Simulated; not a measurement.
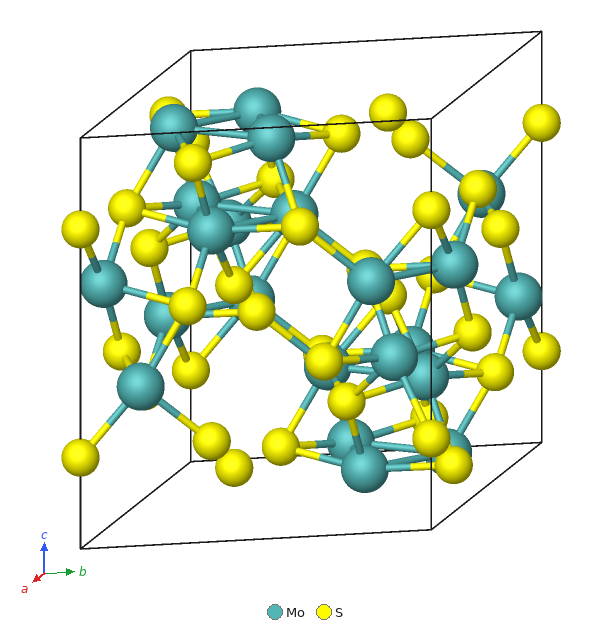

We look at a ball-and-stick model of the crystal slightly off an axis. The edges of the conventional unit cell are marked.

- Its composition is Mo$_{3}$S$_{4}$.
- Space group R-3 (No. 148), lattice rhombohedral (trigonal R).
- It has 42 atoms to the cell (18 Mo, 24 S).
- The coordination, counted out to bonding distance, is Mo 7 and S 3 to 4 (mean 3.8). Some metal-metal contacts may not be counted.

The model was built from a structure as deposited in the Crystallography Open Database. It is drawn as it came out of a relaxation with DFT PBE, scalar-relativistic, plane waves, PAW.

Cost: the PBE cell relaxation behind this (14 atoms in its input) took 2 min (wall time) on 4 threads of Arm Neoverse V1, with a peak memory of 1.2 GiB. The host was shared, so the time is rough. The program was a development build.
